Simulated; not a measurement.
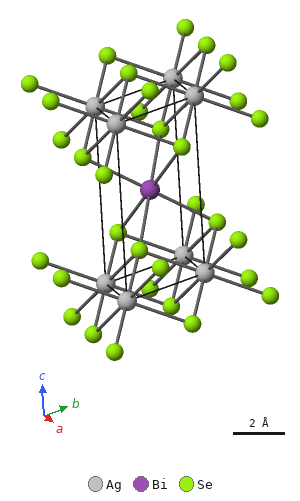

Starting frame of a dynamics run of a 4-atom cell of AgBiSe$_{2}$ (set up in R-3m). The picture is a ball-and-stick view of the simulation cell, seen slightly off an axis. Bonds to atoms that aren't drawn are left out.

The calculation used DFT, PAW plane waves, PBE.

The input:
```yaml
crystal:
  lattice:
    - [1.25500806, -4.04177906, 4.09e-06]
    - [0.0, 2.21573142, -3.60576725]
    - [5.88082072, 4.0417818, -2.41e-06]
  atoms:
    - { symbol: Ag, position: [0.0, 0.0, 0.0] }
    - { symbol: Bi, position: [0.5, 0.5, 0.5] }
    - { symbol: Se, position: [0.26, 0.74, 0.78] }
    - { symbol: Se, position: [0.74, 0.26, 0.22] }
kpoints:
  mp_grid: { grid: [4, 4, 2] }
magnetization:
  spin_polarized: false
scf:
  occupations: { method: gaussian, width: 0.1 }
hamiltonian:
  pseudopotentials: { kind: paw }
  xc: pbe
basis:
  ecutwfc: 420
md:
  timestep: 1.0
  n_steps: 60
  ensemble: nvt_langevin
  temperature: 1200.0
  initial_velocities: maxwell_boltzmann
  seed: 604885
```

Launched with:
```bash
dft run input.yaml --threads 2 --pin off --max-ram 2560MiB --backend cpu --events-out ev --progress --plain --runs-dir out
```

Question: What does the trajectory do?

Answer: Over the second half the temperature averages 1117 K (spread ±162 K). The potential energy still changes at the end, so equilibrium isn't shown. The potential energy in the second half lies on average 6.2 meV per atom below the first frame. Root-mean-square distances from the starting positions over the second half, with the common drift of all atoms taken out: Se 0.25 Å, Ag 0.24 Å, Bi 0.03 Å. The run lasts only 60 fs, too short to tell vibration from diffusion.

Along the run (each row but the first and the last is the mean over the interval that it begins):

```json
{"time (fs)": "0.0", "potential energy (meV/atom)": "0.0", "T (K)": "900"}
{"time (fs)": "7.0", "potential energy (meV/atom)": "-10.6", "T (K)": "822"}
{"time (fs)": "14.0", "potential energy (meV/atom)": "-14.1", "T (K)": "635"}
{"time (fs)": "21.0", "potential energy (meV/atom)": "-17.4", "T (K)": "924"}
{"time (fs)": "28.0", "potential energy (meV/atom)": "-18.9", "T (K)": "1300"}
{"time (fs)": "35.0", "potential energy (meV/atom)": "-15.1", "T (K)": "1232"}
{"time (fs)": "42.0", "potential energy (meV/atom)": "-8.1", "T (K)": "968"}
{"time (fs)": "49.0", "potential energy (meV/atom)": "1.2", "T (K)": "1045"}
{"time (fs)": "56.0", "potential energy (meV/atom)": "7.6", "T (K)": "1098"}
```

The paths of the atoms, magnified 2 times:

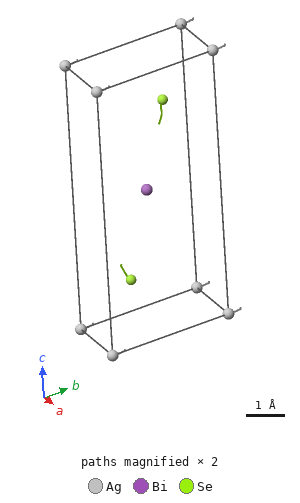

Cost: 2 min on 2 threads of AMD EPYC 7R13 Processor (Zen 3), on a shared host, peak memory 0.48 GiB.
